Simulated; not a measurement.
**BN (slab): density, localisation and related maps**

Input file:

```
crystal:
  lattice:
    - [4.3376594601, 0.0, 0.0]
    - [-2.16882973, 7.1299101424, 0.0]
    - [0.0, 0.0, 24.8617004677]
  atoms:
    - { symbol: B, position: [0.2723895727, 0.211445812, 0.3016688263] }
    - { symbol: "N", position: [0.9390562393, 0.211445812, 0.3016688263] }
    - { symbol: B, position: [0.1813454017, 0.6960241368, 0.326460223] }
    - { symbol: "N", position: [0.5146787351, 0.6960241368, 0.326460223] }
    - { symbol: B, position: [0.7569678974, 0.1806024616, 0.3512516197] }
    - { symbol: "N", position: [0.4236345641, 0.1806024616, 0.3512516197] }
    - { symbol: B, position: [0.6659237265, 0.6651807864, 0.3760430164] }
    - { symbol: "N", position: [0.9992570598, 0.6651807864, 0.3760430164] }
    - { symbol: B, position: [0.2415462222, 0.1497591111, 0.4008344132] }
    - { symbol: "N", position: [0.9082128889, 0.1497591111, 0.4008344132] }
    - { symbol: B, position: [0.1505020513, 0.6343374359, 0.4256258099] }
    - { symbol: "N", position: [0.4838353846, 0.6343374359, 0.4256258099] }
    - { symbol: B, position: [0.726124547, 0.1189157607, 0.4504172066] }
    - { symbol: "N", position: [0.3927912137, 0.1189157607, 0.4504172066] }
    - { symbol: B, position: [0.6350803761, 0.6034940855, 0.4752086033] }
    - { symbol: "N", position: [0.9684137094, 0.6034940855, 0.4752086033] }
    - { symbol: B, position: [0.2107028718, 0.0880724103, 0.5] }
    - { symbol: "N", position: [0.8773695385, 0.0880724103, 0.5] }
    - { symbol: B, position: [0.1196587009, 0.5726507351, 0.5247913967] }
    - { symbol: "N", position: [0.4529920342, 0.5726507351, 0.5247913967] }
    - { symbol: B, position: [0.6952811966, 0.0572290599, 0.5495827934] }
    - { symbol: "N", position: [0.3619478633, 0.0572290599, 0.5495827934] }
    - { symbol: B, position: [0.6042370257, 0.5418073847, 0.5743741901] }
    - { symbol: "N", position: [0.937570359, 0.5418073847, 0.5743741901] }
    - { symbol: B, position: [0.1798595214, 0.0263857095, 0.5991655868] }
    - { symbol: "N", position: [0.8465261881, 0.0263857095, 0.5991655868] }
    - { symbol: B, position: [0.0888153505, 0.5109640343, 0.6239569836] }
    - { symbol: "N", position: [0.4221486838, 0.5109640343, 0.6239569836] }
    - { symbol: B, position: [0.6644378462, 0.9955423591, 0.6487483803] }
    - { symbol: "N", position: [0.3311045129, 0.9955423591, 0.6487483803] }
    - { symbol: B, position: [0.5733936753, 0.4801206839, 0.673539777] }
    - { symbol: "N", position: [0.9067270086, 0.4801206839, 0.673539777] }
    - { symbol: B, position: [0.149016171, 0.9646990087, 0.6983311737] }
    - { symbol: "N", position: [0.8156828377, 0.9646990087, 0.6983311737] }
basis:
  ecutwfc: 420
kpoints:
  mp_grid: { grid: [7, 4, 1] }
hamiltonian:
  xc: pbesol
scf:
  occupations: { method: gaussian, width: 0.05 }
output:
  forces: true
  eigenvalues: true
  write_density: true
  write_potential: true
  elf: true
  volumetric_format: npy
relax:
  adjacent_minimum: "off"
  f_tol: 0.02
  max_steps: 60
efield:
  axis: 3
  dipole_correction: true
  ramp_width: 0.04
```

Launched as:

```sh
dft run input.yaml --threads 4 --pin off --max-ram 10240MiB --backend cpu --events-out ev --progress --plain --runs-dir out
```

The fields are those of the run's last geometry, not of the input's.

Method: DFT PBEsol, scalar-relativistic, plane waves, PAW.

Core electrons are frozen (PAW), and the valence fields are smoothed inside the atomic spheres.

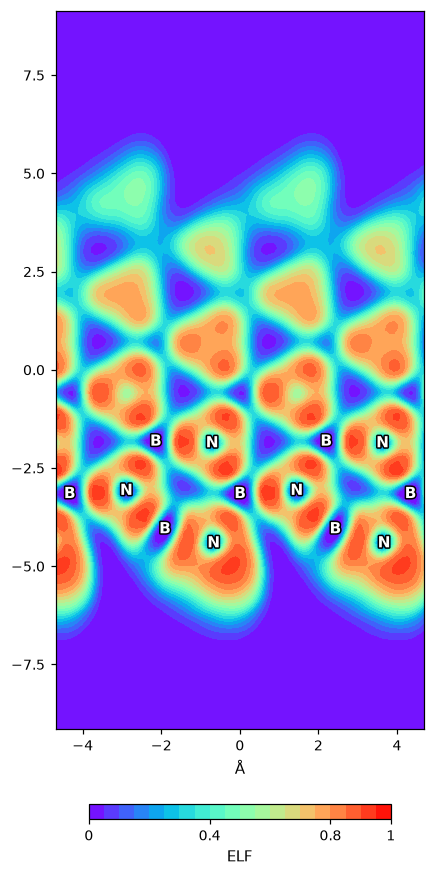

Figure 1. Electron localisation function on the (010) plane of the calculation cell, a cut from vacuum to vacuum.

Describe what can be read from this map.

The plane passes through B and N nuclei.
Atoms just off the plane (B, 0.4 Å away and N, 0.4 Å away) can leave unmarked features too.
B–N (1.30 Å): the ELF peaks at about 0.85 between the atoms (inside overlapping PAW spheres, so only a guide) (a short, strongly polar bond).
B–N (1.38 Å): the ELF peaks at about 0.90 between the atoms; a polar covalent bond.
B–N (1.45 Å): the ELF peaks at about 0.95 between the atoms; a polar covalent bond.
B–N (1.48 Å): the ELF peaks at about 0.95 between the atoms, as expected for a shared but strongly polarised pair.
The ELF also peaks beside N, away from the bonds: lone-pair regions.

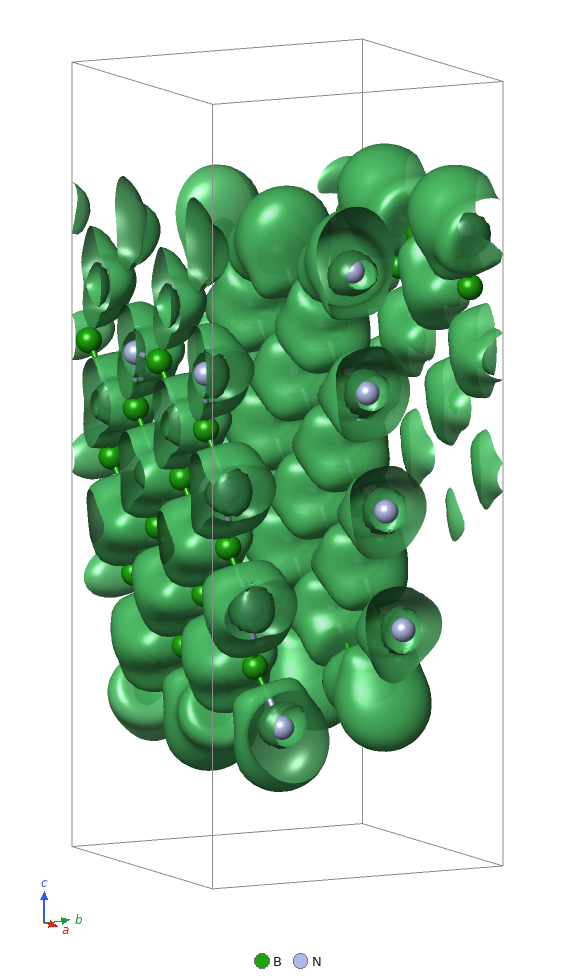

Figure 2. Isosurface of the electron localisation function at 0.7 (green), seen slightly off an axis. Only the valence region is drawn (cores and ρ < 0.01 e/Å³ removed). Sticks mark near contacts.

Identify the bonds, lone pairs and shells in this picture.

The surface consists of 17 regions on N in which the atom's valence shell and bonds are merged, counted in one cell of 34 atoms. Counts are for one cell; the picture repeats the cell along the surface.

Metal or insulator at this level of theory?

It is gapped, with a Kohn–Sham gap of 3.8 eV on the k-point mesh (the band edges may lie off the mesh, which would make the gap smaller).

Timing: the PBEsol relaxation behind this (34 atoms in its input) needed 8.8 min of wall time on 4 threads of Intel Xeon at 2.7 GHz, with a peak memory of 2.3 GiB. The host was shared with other jobs. The program was a development build.
